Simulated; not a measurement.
A series of calculations on Al8As7Se

**1. Relaxation**

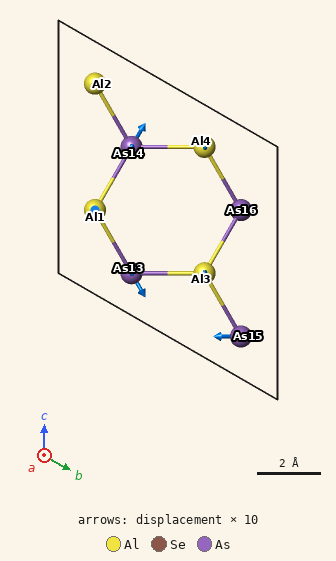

A relaxation of a defect cell of composition Al8As7Se. The starting structure is drawn; blue arrows show the displacements, magnified 10 times.

A ball-and-stick model of the cell of the calculation, seen along the a axis.

Case: Se on a As site (b), charge +0, atoms relaxed at the host's cell.

Level of theory: DFT PBE, scalar-relativistic, plane waves, PAW. Set-up: plane-wave cutoff 420 eV; k-point mesh 3 × 3 × 3; occupations gaussian; smearing width 0.01 eV; collinear spin; atoms relaxed in a fixed cell; force threshold 0.025 eV/Å; at most 45 steps.

Q: What did the optimiser do to the structure, and how much energy did it gain?

A: Over 3 geometry steps the energy falls by 0.128 eV per cell of the calculation. The largest force component goes from 0.71 to 0.018 eV/Å. The largest moves, 0.093 Å, are those of Al atoms. By element the largest moves are Al 0.093 Å, As 0.026 Å, Se 0.007 Å. The lattice vectors keep their values. Among the contacts that change: Al–Se 2.478 → 2.573 Å, Al–Se 2.488 → 2.552 Å, Al–As 2.488 → 2.470 Å. Among the angles between lasting bonds that change: Al–As–Al 109.3° → 104.3°, Se–Al–As 109.3° → 106.8°, As–Al–As 109.3° → 111.8°. The program noted that the starting moments weren't kept. The run took 110 s on 4 threads of Arm Neoverse V1 (shared host), peak memory 1.2 GiB.

Limits of the set-up: the periodic images lie only 6.6 Å apart, so the values are limited by the cell's size.

**2. Relaxation**

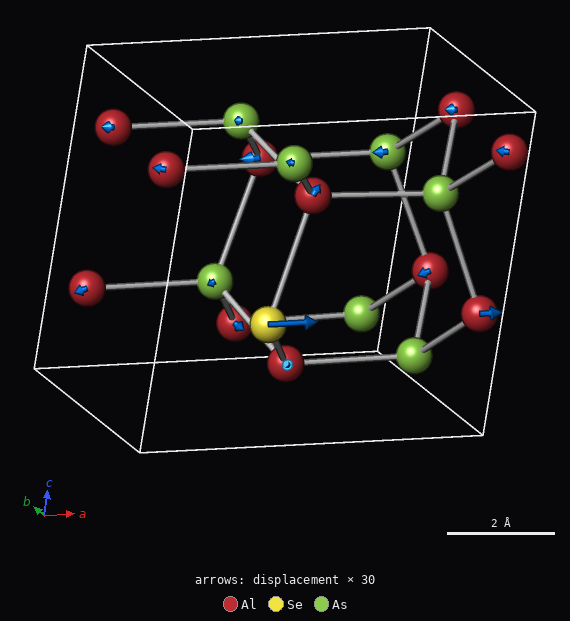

A relaxation of a defect cell of composition Al$_{8}$As$_{7}$Se (cell charge −1). The starting structure is drawn; blue arrows show the displacements, magnified 30 times.

The picture is a ball-and-stick view of the cell of the calculation, seen slightly off an axis.

Case: Se on a As site (b), charge -1, atoms relaxed at the host's cell.

Computed with an electronic-structure code, DFT PBE, scalar-relativistic, plane waves, PAW.

Input file:
```yaml
crystal:
  lattice:
    - [0.0, 0.0, 6.6411715163]
    - [8.0833077195, 0.0, 0.0]
    - [-4.0416538597, 7.0003498317, 0.0]
  atoms:
    - { symbol: Al, position: [-0.0100485614, 0.1666666667, 0.3333333333] }
    - { symbol: Al, position: [0.0003266363, 0.1649504614, 0.8324752307] }
    - { symbol: Al, position: [0.0003266363, 0.6675247693, 0.3350495386] }
    - { symbol: Al, position: [0.0003266363, 0.6675247693, 0.8324752307] }
    - { symbol: Al, position: [0.5046887245, 0.3397173242, 0.1602826758] }
    - { symbol: Al, position: [0.5046887245, 0.3397173242, 0.6794346484] }
    - { symbol: Al, position: [0.5046887245, 0.8205653516, 0.1602826758] }
    - { symbol: Al, position: [0.5041774035, 0.8333333333, 0.6666666667] }
    - { symbol: Se, position: [0.3741949695, 0.1666666667, 0.3333333333] }
    - { symbol: As, position: [0.3729651891, 0.1636507281, 0.8318253641] }
    - { symbol: As, position: [0.3729651891, 0.6681746359, 0.3363492719] }
    - { symbol: As, position: [0.3729651891, 0.6681746359, 0.8318253641] }
    - { symbol: As, position: [0.8765378823, 0.3339496329, 0.1660503671] }
    - { symbol: As, position: [0.8765378823, 0.3339496329, 0.6678992657] }
    - { symbol: As, position: [0.8765378823, 0.8321007343, 0.1660503671] }
    - { symbol: As, position: [0.8761208922, 0.8333333333, 0.6666666667] }
  host:
    lattice:
      - [4.0416538597, 0.0, 0.0]
      - [-2.0208269299, 3.5001749158, 0.0]
      - [0.0, 0.0, 6.6411715163]
    atoms:
      - { symbol: Al, position: [0.3333333333, 0.6666666667, 0.0006951204] }
      - { symbol: Al, position: [0.6666666667, 0.3333333333, 0.5006951204] }
      - { symbol: As, position: [0.3333333333, 0.6666666667, 0.3753048796] }
      - { symbol: As, position: [0.6666666667, 0.3333333333, 0.8753048796] }
total_charge: -1
basis:
  ecutwfc: 420
  xc_grid: 2
kpoints:
  mp_grid: { grid: [3, 3, 3], shift: [0.0, 0.0, 0.0] }
hamiltonian:
  xc: pbe
scf:
  occupations: { method: gaussian, width: 0.01 }
output:
  forces: true
  stress: false
  eigenvalues: true
  charged_corrections:
    defect_position: [0.37530488, 0.16666667, 0.33333333]
    epsilon: [[11.246, 0.0, 0.0], [0.0, 11.246, 0.0], [0.0, 0.0, 12.0316]]
relax:
  adjacent_minimum: "off"
  f_tol: 0.025
  max_steps: 45
```

Launched with:
```bash
dft run input.yaml --threads 4 --pin off --max-ram 10240MiB --backend cpu --events-out ev --progress --plain --runs-dir out
```

Describe the change and its energy.

The atom that moves furthest is Se9 (0.033 Å along +a). Largest moves by element: Se 0.033 Å, Al 0.015 Å, As 0.010 Å. The cell stays as it was. Near-neighbour distances that change, for instance: Al1–Se9 2.552 → 2.569 Å, Al2–As13 2.476 → 2.472 Å. The energy falls by 3.2 meV per cell of the calculation in 1 accepted move (2 points after the start). Largest force component: 0.13 eV/Å at the start, 0.018 eV/Å at the end. 1 step only repeated the SCF at the same geometry.

Limits of the set-up: the periodic images lie only 6.6 Å apart, so the values are limited by the cell's size; the cell is charged, on a uniform background, and energies carry no finite-size correction.

**3. Defect**

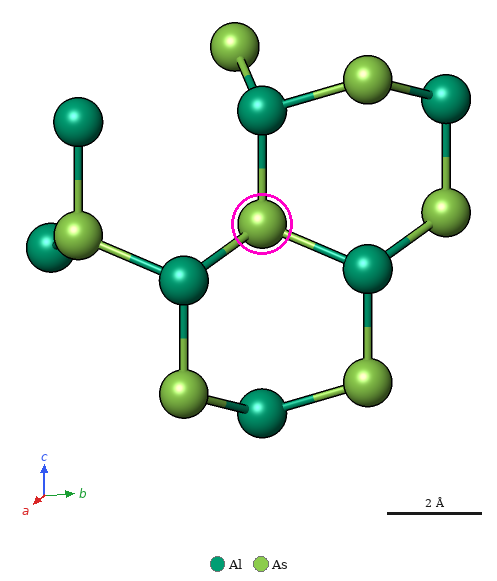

Perfect AlAs. The picture is a ball-and-stick view of the atoms within 5.4 Å of one point, in a slice 4.2 Å thick across the line of sight, seen from a free direction.

Method: DFT PBE, scalar-relativistic, plane waves, PAW. Settings: plane-wave cutoff 420 eV; k-point mesh 3 × 3 × 3; occupations gaussian; smearing width 0.01 eV; collinear spin. The cell is small and the k-mesh coarse, so the numbers are rough. The axes drawn are those of the host's conventional cell.

An arsenic atom is replaced by selenium at the ringed place, in charge state 0. The supercell has 16 sites, and the atoms are relaxed at the host's cell.

How do the neighbours respond?

Answer. In the host the As atom has 4 Al at 2.48 to 2.49 Å; the Se atom ends with 4 Al at 2.55 to 2.57 Å. Of the host's atoms, an aluminium atom moves furthest from its site, by 0.09 Å. Relaxing the atoms from the host's sites lowers the energy by 0.13 eV. At a tolerance of 0.02 Å the relaxed supercell has space group P3m1.

The relaxed defect, seen from the same direction:

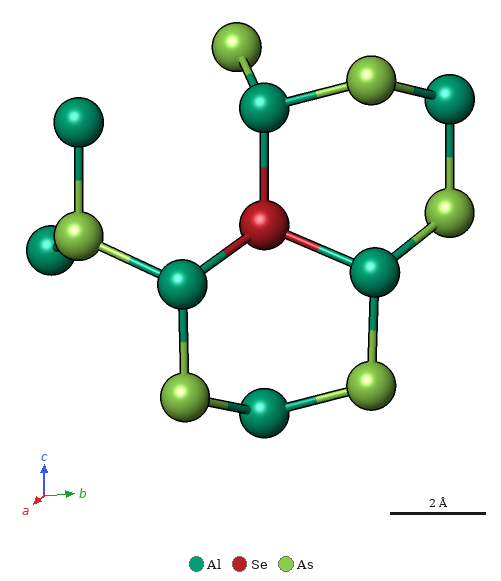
